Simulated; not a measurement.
**Geometry relaxation of Si (part 3 of 6)**

The same run, continued: Si (20 atoms in the cell); DFT PBEsol, scalar-relativistic, plane waves, PAW, spin-polarised; cutoff 420 eV, 1×1×4 k-mesh, Gaussian smearing of 0.05 eV, collinear spins. The structure derives from an entry of the Crystallography Open Database. It belongs to a series of runs on one base structure; here: wire along [1 1 1], 20 atoms a period.

Geometry of the input (Å; fractional positions):
```
15.7000  0.0000  0.0000
0.0000  13.1000  0.0000
0.0000  0.0000  9.4113
Si 0.5706  0.5000  0.2500
Si 0.2881  0.5000  0.9167
Si 0.3587  0.3534  0.0000
Si 0.6413  0.3534  0.3333
Si 0.5000  0.6466  0.6667
Si 0.4294  0.5000  0.5833
Si 0.7119  0.5000  0.9167
Si 0.3587  0.6466  0.0000
Si 0.6413  0.6466  0.3333
Si 0.5000  0.3534  0.6667
Si 0.3587  0.3534  0.2500
Si 0.6413  0.3534  0.5833
Si 0.5000  0.6466  0.9167
Si 0.5706  0.5000  0.0000
Si 0.2881  0.5000  0.6667
Si 0.3587  0.6466  0.2500
Si 0.6413  0.6466  0.5833
Si 0.5000  0.3534  0.9167
Si 0.4294  0.5000  0.3333
Si 0.7119  0.5000  0.6667
```

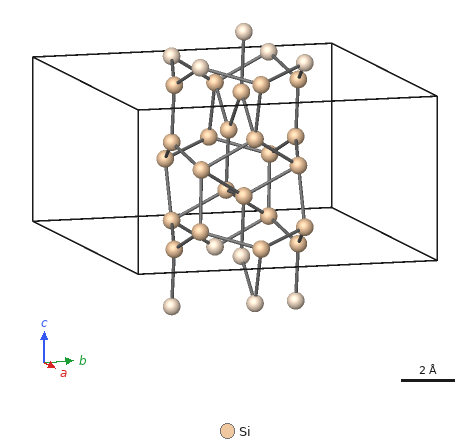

The geometry at step 32 of the log (ball-and-stick view of the cell of the calculation, with the vacuum cut short, seen slightly off an axis; neighbours outside the cell are drawn fainter).

### Output, continued
```
SCF iter   1: F=—  HF=-12416.674769 eV  |F-HF|=—  |Δ(HF+E_count)|=         —  Δρ=2.11e-5 (↑2.11e-5 ↓2.11e-5)  dr2=1.65e-6  dr2_m=5.83e-12  M=0.000 μB ∫|m|=0.000 μB  β_m=0.30  ethr=3.26e-6  ⟨swp⟩=5.7  Hψ=3460  notcnv=0
eigensolver tolerance schedule: the retry pair's looser diagonalisation over-reported the residual by 1579.57 of it (diagonalisation noise at an unbounded share of the residual, at the tolerance the schedule requests for it); recorded, not acted on — ethr = c·dr2/N_el stays at c = 1.0e-1
preconditioner: auto → Resta (q_TF=auto, 1.712 Å⁻¹)  ε∞=2.5  [insulator: Δε(μ)=0.280 eV  Ē_g=7.429 eV  σ=0.050 eV  W_gap=0.50  n_scr=112 (ndim 8)  ℏωp=9.2 eV  f_vac=0.591  D(μ)=11.48/eV (n_scr^D=44)  ε∞_Penn≈2.5  vacuum switching on, ρ_ref=4.0e-3 e/Å³]
spin=Collinear: Resta preconditioning applied to the charge; magnetization (m = ρ↑ − ρ↓) channel mixes plain (no charge-response kernel on spin).
SCF iter   2: F=—  HF=-12416.674834 eV  |F-HF|=—  |Δ(HF+E_count)|=   6.54e-5  Δρ=1.49e-5 (↑1.49e-5 ↓1.49e-5)  dr2=8.03e-7  dr2_m=7.43e-12  M=0.000 μB ∫|m|=0.000 μB  β_m=0.61  ethr=2.06e-9  ⟨swp⟩=4.0  Hψ=860  notcnv=0
SCF iter   3: F=—  HF=-12416.674843 eV  |F-HF|=—  |Δ(HF+E_count)|=   8.58e-6  Δρ=2.65e-6 (↑2.65e-6 ↓2.64e-6)  dr2=8.65e-7  dr2_m=1.07e-11  M=0.000 μB ∫|m|=0.000 μB  β_m=0.48  ethr=1.00e-9  ⟨swp⟩=2.7  Hψ=596  notcnv=0
SCF iter   4: F=—  HF=-12416.674843 eV  |F-HF|=—  |Δ(HF+E_count)|=   9.29e-8  Δρ=5.12e-7 (↑5.12e-7 ↓5.01e-7)  dr2=3.53e-8  dr2_m=1.24e-11  M=0.000 μB ∫|m|=0.000 μB  β_m=0.42  ethr=1.00e-9  ⟨swp⟩=2.3  Hψ=462  notcnv=0
SCF iter   5: F=—  HF=-12416.674843 eV  |F-HF|=—  |Δ(HF+E_count)|=   3.43e-9  Δρ=3.02e-7 (↑3.02e-7 ↓2.94e-7)  dr2=1.26e-8  dr2_m=1.32e-11  M=0.000 μB ∫|m|=0.000 μB  β_m=0.45  ethr=4.42e-11  ⟨swp⟩=2.5  Hψ=570  notcnv=0
SCF iter   6: F=—  HF=-12416.674843 eV  |F-HF|=—  |Δ(HF+E_count)|=   1.69e-9  Δρ=1.87e-7 (↑1.87e-7 ↓1.82e-7)  dr2=3.65e-9  dr2_m=1.47e-11  M=0.000 μB ∫|m|=0.000 μB  β_m=0.73  ethr=1.58e-11  ⟨swp⟩=1.5  Hψ=409  notcnv=0
SCF iter   7: F=—  HF=-12416.674843 eV  |F-HF|=—  |Δ(HF+E_count)|=   1.85e-8  Δρ=5.10e-8 (↑5.03e-8 ↓5.10e-8)  dr2=1.50e-10  dr2_m=2.25e-11  M=0.000 μB ∫|m|=0.000 μB  β_m=0.72  ethr=4.56e-12  ⟨swp⟩=3.5  Hψ=740  notcnv=0
SCF iter   8: F=-12416.674843 eV  HF=-12416.674843 eV  |F-HF|=6.00e-11  |Δ(HF+E_count)|=  6.18e-11  Δρ=5.13e-8 (↑4.85e-8 ↓5.13e-8)  dr2=2.82e-11  dr2_m=2.85e-11  M=0.000 μB ∫|m|=0.000 μB  ethr=1.00e-12  ⟨swp⟩=15.2  Hψ=2134  notcnv=0
the starting moments were not kept: the SCF closed with an absolute magnetisation of 2.3e-4 μB, where they sum to 6 μB in size (20 sites). That is at most 0.1 of that sum.
SCF 32 converged in 8 iterations: F = -12416.674843 eV  dr2 = 2.82e-11
relax step  32: F+E_penalty+E_count = -12416.67484301 eV  Δ(F+E_penalty+E_count) = +3.759e-3 eV  max|allowed force component| = 8.841e-3 eV/Å  Δτ_max = 0.0000 Å  P = -0.011 GPa  Ω = 1309.005 Å³  fix = [a, b, alpha, beta, gamma]  reactions: a -0.009, b -0.015 GPa; beta +0.002 GPa/rad  stress off target by 8.61e-3 GPa on what of the cell is left free  SCF on the basis re-selected at this cell (its energy is not comparable with the rows above)  (8 SCF iters)
```

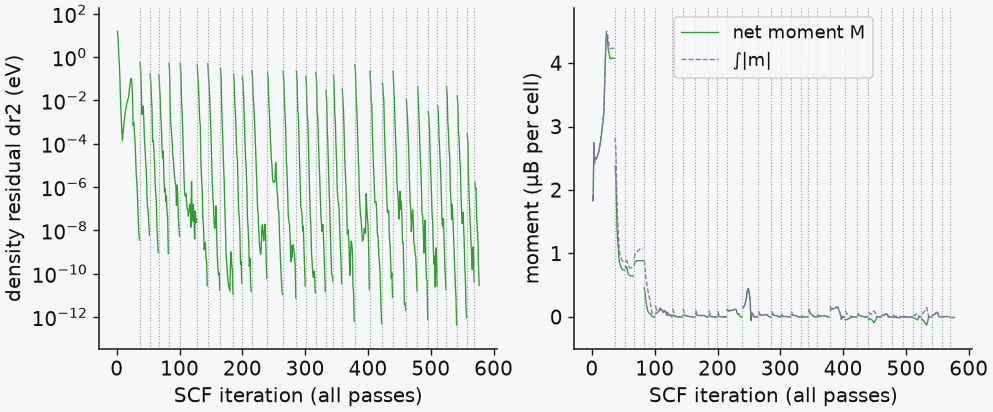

Convergence of the self-consistent field: density residual dr2 and magnetic moment against the SCF iteration. The dotted lines part the SCF passes of the relaxation: geometry steps, rejected trials and re-solves on a re-selected basis. The 32 passes take 8 to 36 iterations each, 577 in all. The net moment goes from 1.9 to 0.0 μB per cell, with excursions between −0.1 and 4.4 on the way, and ∫|m| falls to zero.

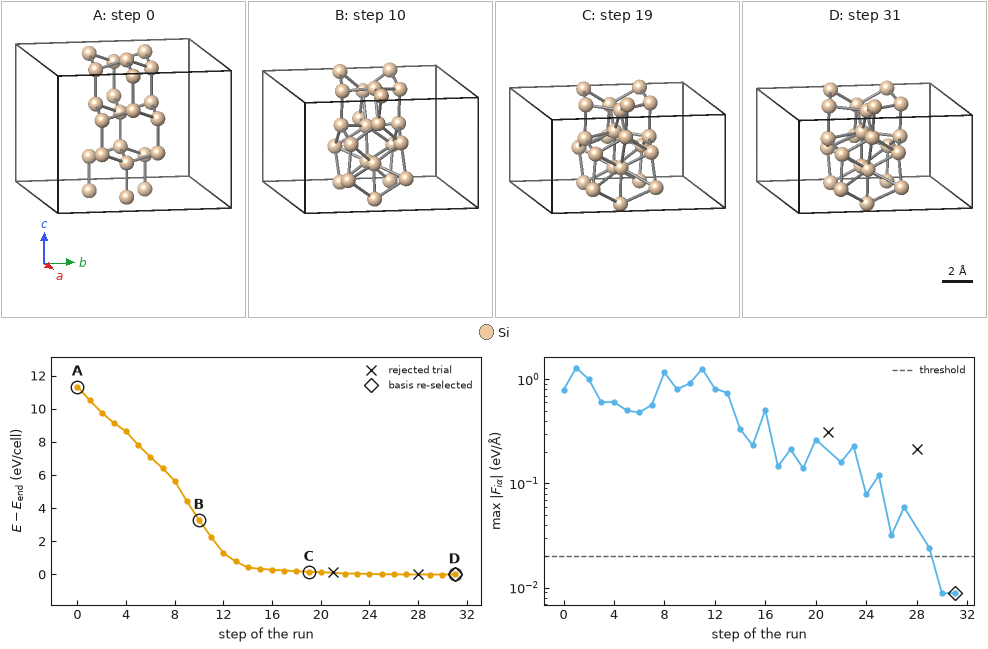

Frames of the relaxation (ball-and-stick view of the cell of the calculation, with the vacuum cut short, seen slightly off an axis) above the curves, on which the letters mark them (the first geometry is step 0 here and step 1 in the log).

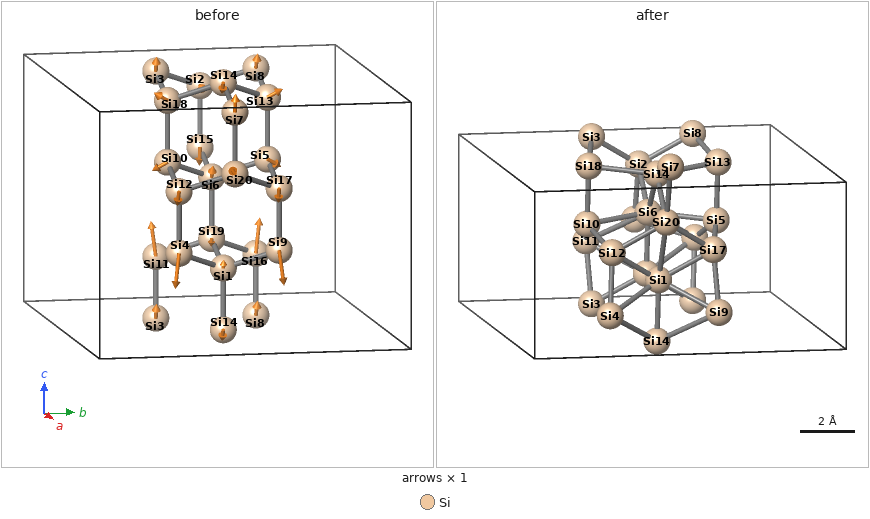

Before (left) and after (right) the relaxation, at one scale (ball-and-stick view of the cell of the calculation, with the vacuum cut short, seen slightly off an axis). The orange arrows give the displacements (without the part carried along by the change of the cell), at true length. The largest moves relative to the cell, 1.36 Å, are those of Si4, Si9, Si11 and Si16. Along the periodic axis the drawn cell goes c 9.411 → 6.365 Å (−32.4 %). Among the contacts that change: Si10–Si11 4.505 → 2.391 Å, Si6–Si14 4.505 → 2.410 Å, Si11–Si15 4.505 → 2.451 Å, Si1–Si20 4.505 → 2.824 Å. New near contacts form: Si10–Si11 (4.51 → 2.39 Å), Si11–Si15 (4.51 → 2.45 Å), Si14–Si20 (3.84 → 2.38 Å), Si15–Si16 (4.51 → 2.45 Å). Among the angles that change: Si2–Si15–Si6 109.5° → 55.7°, Si1–Si4–Si12 109.5° → 57.5°, Si15–Si6–Si19 109.5° → 67.8°. The energy falls by 11.344 eV per cell of the calculation in 30 geometry steps. Largest force component: 0.79 eV/Å at the start, 0.0088 eV/Å at the end. The line search rejected the trial steps at points 21, 28 (counted from 0) and went back. A last SCF at the same geometry on a re-selected plane-wave basis shifts the energy by +3.8 meV per cell of the calculation. (Atoms are counted from 1 in the order of the input.)

```
basis re-selected at this cell: Δ(F+E_penalty+E_count) = +3.759e-3 eV, ΔP = -0.005 GPa vs the last step (what re-selecting the basis moved, of the pressure what is left beyond the Pulay correction that the steps carried, after the strain that the cell walked since its last selection, with what the two solves' SCF thresholds leave and, on support functions, any second-order correction that the steps lacked; it is no measure of the basis error at this ecutwfc). The dense FFT grid was sized anew with the basis: this SCF ran on 108×90×45 points, the steps before it on 108×90×64, so part of this shift can come from that change (see relax.cell in the input reference). This SCF's stress stands 8.61e-3 GPa from its target on what of the cell is left free (relax.cell.stress_tol is 3.00e-2 GPa) and its largest allowed force component is 8.84e-3 eV/Å (relax.f_tol is 2.00e-2 eV/Å): within both
WARN: The output density's exchange-correlation potential varies sharply where the density is thin. Do not read a vacuum level from v_tot or v_xc, or from such a field of the output density. On a cell that repeats whose density bears no net charge and no dipole along the vacuum's axis use v_es (v_loc + v_h of the components); under efield.dipole_correction with no amplitude use v_es + v_field, which holds any external_charges[].barrier, or the levels of the report's work_function block, which leave it out; under a non-zero efield.amplitude the vacuum is tilted and has no level; on a cell that repeats and bears such a dipole with no correction it is tilted too, and efield.dipole_correction with no amplitude gives each side of its ramp a level where efield: is served; in a cell that repeats whose density bears a net charge (total_charge, or a fill off its count) it is curved and has none; of a slab under crystal.periodic whose density bears no net charge use v_es, which has a level on each side, short of where the two are joined; of another it falls or rises all the way out and has none; of a slab beside external_charges read slab_vacuum_level instead, which it has where they leave it neutral. The grid or the basis barely resolves most such structure, and the values can differ between equally converged runs; as a rule a tighter scf.convergence.dr2_threshold does not remove it. Where the density itself ripples (under the LDA too) a higher basis.ecutwfc lessens it. The files hold the spikes' plane waves up to the density's cutoff. Files: v_tot_of_output_density and the like, and their columns of v_z.tsv (output.write_potential); v_xc_of_output_density and the like, and their columns of v_comp_z.tsv (output.write_potential_components). Measured: with its Gaussian average of σ = 0.25 Å subtracted twice, the exchange-correlation potential is over 0.1 eV at 10146 of the grid points where the equally averaged density (valence and model cores) is under 1e-3 e/Å³, and 1.64 eV at the most among them, at an averaged density of 9.8e-5 e/Å³. The input density's (outcome.potential() and, of a run that writes arrays, v_tot and v_xc) is over 0.1 eV, so measured, at 10181 points of its own thin density, 1.64 eV at the most. See output.write_potential in the manual, Limitations
SCF converged after 8 iterations
Magnetization: 0.0002 μB (40.0001 up, 39.9999 down)
Absolute magnetization: 0.0002 μB (∫|ρ↑−ρ↓|, with the PAW one-centre terms)
Spin contamination: 0.0000 ħ² per cell (⟨S²⟩ above its minimum at these occupations)
Per-site moments (μB) at R_I (Å): [(-1.4134874282821078e-7, 0.9759312528055838), (-2.631041906692868e-7, 0.9782413101459128), (4.776568068714135e-6, 0.9691966705560042), (1.100634786074093e-5, 0.9803295181261039), (1.938654492274658e-6, 0.9442215991793074), (3.9008707315225565e-7, 0.9836590054839728), (4.339450912476375e-7, 0.9782413101459125), (4.776568068681377e-6, 0.969196670556005), (1.1006347860708628e-5, 0.9803295181261039), (1.9386544922984773e-6, 0.9442215991793074), (1.1006347860718476e-5, 0.980329518126104), (4.776568068717335e-6, 0.9691966705560057), (1.9386544922593897e-6, 0.9442215991793074), (3.9008707316822635e-7, 0.98365900548397), (4.339450912453704e-7, 0.9782413101459128), (1.100634786068687e-5, 0.9803295181261045), (4.776568068700509e-6, 0.9691966705560067), (1.938654492295322e-6, 0.9442215991793074), (-1.4134874278830042e-7, 0.9759312528055838), (-2.631041906307153e-7, 0.9782413101459125)]
Free energy (F): -12416.674843 eV
Harris-Foulkes:  -12416.674843 eV  (|F-HF|=6.00e-11)
Internal energy: -12416.660496 eV  (E = F + TS)
E sigma→0 (E₀):  -12416.667669 eV
Entropy (-TS):   -0.014347 eV (-0.717 meV/atom)
Fermi energy:    -1.019312 eV
--- Per-component energies (eV) ---
  E_band       = -503.321730
  E_kinetic    = 795.478161
  E_local      = -11152.535671  (includes V_loc(G=0)·N_el)
  E_nonlocal   = 520.450098
  E_hartree    = 5152.368464
  E_xc         = -1088.619707
  E_vxc        = -928.652039  (∫ρ·V_xc dr)
  E_paw        = -9971.997111  (= ΣΔE_a)
  E_vpaw       = -42.799011  (= ΣTr[D̂ρ^β])
  E_aug_tail   = 0.000132  (compensation charges beyond the density's cutoff)
  E_ewald      = 3327.563926
  E_core_change = 0.631213  (= ΣΔE_core)
  E_smearing   = -0.014347  (= −TS)
  E_closure    = -0.000000  (closes the sum)
  Σ components = -12416.674843   (vs F -12416.674843, Δ=0.00e0)
--- Forces (eV/Å), atoms counted from 1 ---
  atom   1  Si    -0.00193532    -0.00000000    -0.00547398
  atom   2  Si     0.00510345    -0.00000000    -0.00223694
  atom   3  Si    -0.00297856     0.00048319    -0.00047827
  atom   4  Si    -0.00439732    -0.00330868    -0.00254854
  atom   5  Si    -0.00296631     0.00144466    -0.00257068
  atom   6  Si    -0.00602170     0.00000000    -0.00884115
  atom   7  Si    -0.00552500     0.00000000    -0.00160035
  atom   8  Si    -0.00297856    -0.00048319    -0.00047827
  atom   9  Si    -0.00439732     0.00330868    -0.00254854
  atom  10  Si    -0.00296631    -0.00144466    -0.00257068
  atom  11  Si     0.00439732    -0.00330868     0.00254854
  atom  12  Si     0.00297856     0.00048319     0.00047827
  atom  13  Si     0.00296631     0.00144466     0.00257068
  atom  14  Si     0.00602170    -0.00000000     0.00884115
  atom  15  Si     0.00552500    -0.00000000     0.00160035
  atom  16  Si     0.00439732     0.00330868     0.00254854
  atom  17  Si     0.00297856    -0.00048319     0.00047827
  atom  18  Si     0.00296631    -0.00144466     0.00257068
  atom  19  Si     0.00193532     0.00000000     0.00547398
  atom  20  Si    -0.00510345     0.00000000     0.00223694
  max |Σ_I F_I| component: 2.60e-18 eV/Å
--- Stress (GPa, compression-positive) ---
       -0.008661      -0.000000      -0.002246
       -0.000000      -0.015205       0.000000
       -0.002246       0.000000      -0.008611
  P = ⅓ Tr σ = -0.0108 GPa (-0.108 kbar)
--- Band table (eV; the first three rows and the last of 6) ---
  k-point 0 ↑: bands = ["-14.2954", "-13.2072", "-12.1411", "-11.0017", "-10.8240", "-10.7252", "-10.5476", "-9.9244", "-9.6128", "-9.5744", "-9.3739", "-9.1237", "-8.1427", "-7.8055", "-7.4015", "-6.7888", "-6.7701", "-5.8439", "-5.8312", "-5.7355", "-5.3853", "-5.3294", "-5.1867", "-5.1637", "-4.5288", "-4.4647", "-3.7620", "-3.6055", "-3.5220", "-3.4165", "-3.3762", "-2.8944", "-2.8110", "-2.5876", "-2.4141", "-2.4091", "-2.2963", "-1.6592", "-1.5551", "-0.7391", "-0.4474", "-0.2944", "-0.2133", "-0.1151", "0.2359", "0.2986", "0.6763", "0.7030", "0.9546", "0.9916", "1.0304", "1.0876", "1.4159", "1.5153", "1.6114", "1.6986", "1.8572", "1.8988", "1.9883", "2.1918", "2.5822", "2.8900", "2.9361"]
  k-point 1 ↑: bands = ["-14.0913", "-13.0644", "-12.2191", "-11.9447", "-11.2285", "-10.7365", "-10.4126", "-10.3767", "-9.4451", "-9.0136", "-8.5582", "-8.3428", "-8.2267", "-8.0429", "-7.7172", "-7.0222", "-6.5501", "-5.9964", "-5.9826", "-5.3499", "-5.1201", "-5.0362", "-4.8065", "-4.7818", "-4.4703", "-4.3520", "-4.3382", "-3.8884", "-3.7079", "-3.4368", "-3.4035", "-3.2963", "-3.0391", "-2.8555", "-2.2699", "-2.1440", "-1.9438", "-1.6287", "-1.5753", "-1.1201", "-1.0195", "-0.4958", "-0.1829", "-0.1645", "0.1885", "0.2290", "0.2439", "0.5414", "0.5815", "0.7982", "0.8922", "1.1682", "1.3331", "1.3676", "1.8626", "1.8760", "1.9392", "2.2676", "2.2969", "2.4935", "2.5272", "2.7236", "2.8077"]
  k-point 2 ↑: bands = ["-13.6313", "-13.3063", "-12.4667", "-11.9820", "-11.4126", "-11.3153", "-10.5874", "-10.2211", "-9.2684", "-8.7419", "-8.6695", "-8.5990", "-7.2512", "-7.1874", "-7.0962", "-6.9067", "-6.7646", "-6.6384", "-6.3812", "-5.9004", "-5.0528", "-4.8330", "-4.7106", "-4.6055", "-4.2319", "-4.0642", "-3.8521", "-3.7981", "-3.7121", "-3.6794", "-3.5435", "-3.4548", "-3.3577", "-3.0792", "-2.9019", "-2.0482", "-1.8197", "-1.6802", "-1.5195", "-1.2429", "-0.6152", "-0.5039", "-0.4977", "-0.4871", "-0.3254", "0.0750", "0.3645", "0.5611", "0.5808", "0.6653", "0.7907", "1.2351", "1.2754", "1.3730", "1.3890", "1.7795", "1.7923", "2.2170", "2.3877", "2.5575", "2.6829", "2.7805", "3.0847"]
  k-point 2 ↓: bands = ["-13.6313", "-13.3063", "-12.4667", "-11.9820", "-11.4126", "-11.3153", "-10.5874", "-10.2211", "-9.2683", "-8.7419", "-8.6695", "-8.5990", "-7.2511", "-7.1874", "-7.0962", "-6.9067", "-6.7646", "-6.6384", "-6.3812", "-5.9004", "-5.0528", "-4.8330", "-4.7106", "-4.6055", "-4.2319", "-4.0642", "-3.8521", "-3.7981", "-3.7121", "-3.6793", "-3.5435", "-3.4548", "-3.3577", "-3.0792", "-2.9019", "-2.0482", "-1.8197", "-1.6801", "-1.5195", "-1.2429", "-0.6152", "-0.5039", "-0.4977", "-0.4870", "-0.3254", "0.0750", "0.3645", "0.5611", "0.5808", "0.6653", "0.7907", "1.2351", "1.2755", "1.3730", "1.3890", "1.7796", "1.7923", "2.2171", "2.3877", "2.5575", "2.6829", "2.7805", "3.0847"]
```

The PBEsol cell relaxation behind this (20 atoms in its input) took 7.8 min of wall time on 4 threads of AMD EPYC 9R45 (Zen 5), with a peak memory of 3.5 GiB. Launch command: `dft run input.yaml --threads 4 --pin off --max-ram 11264MiB --backend cpu --events-out ev --progress --plain --runs-dir out`. The host was shared, so the time is rough. The program was a development build.
